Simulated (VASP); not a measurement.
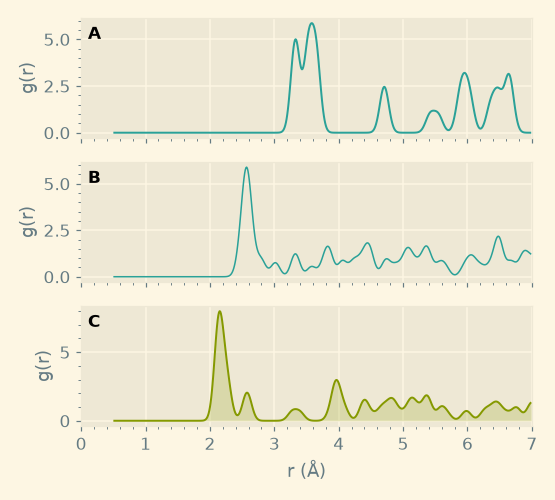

Element-resolved g(r), computed from the atomic positions of HfO₂, each distance broadened by a Gaussian of σ = 0.07 Å. Basis of the simulation: the geometry relaxed with VASP Kohn-Sham DFT of a periodic cell, PBE, VASP PAW PBE potentials, recommended in VASP 6.6.1.

```xyz
12
Lattice="5.5520 0.0000 0.0000 0.0000 3.3308 0.0000 0.0000 0.0000 6.5000" Properties=species:S:1:pos:R:3 pbc="T T T"
Hf    1.3808    2.4981    3.9509
Hf    4.1712    0.8327    2.5491
Hf    4.1568    2.4981    5.7991
Hf    1.3952    0.8327    0.7009
O     0.7745    0.8327    2.7521
O     4.7775    2.4981    3.7479
O     3.5505    0.8327    0.4979
O     2.0015    2.4981    6.0021
O     0.1154    0.8327    5.4697
O     5.4366    2.4981    1.0303
O     2.8914    0.8327    4.2803
O     2.6606    2.4981    2.2197
```

Assign each lettered curve to its atom pair.

Answer. panel A is Hf–Hf (first distance 3.33 Å); panel B is O–O (first distance 2.48 Å); panel C is Hf–O (first distance 2.14–2.16 Å).

Give the first two coordination shells of each pair (distances closer than 0.12 Å counted as one shell; neighbours averaged over all atoms of the first element).

Answer.
| pair | first shell (Å) | neighbours in it | second shell (Å) | neighbours in the second |
| --- | --- | --- | --- | --- |
| Hf–Hf | 3.33 | 4 Hf per Hf | 3.52–3.65 | 8 |
| O–O | 2.48–2.66 | 7 O per O | 2.80 | 1 |
| Hf–O | 2.14–2.27 | 7 O per Hf | 2.58 | 2 |

The PBE cell relaxation behind this (12 atoms in its input) needed 8.5 min (wall time) on one MPI rank of Intel Xeon 6975P-C (Granite Rapids). The command was `mpirun -np 1 vasp_std > vasp.out`. The host was shared with other jobs, which can slow a run.
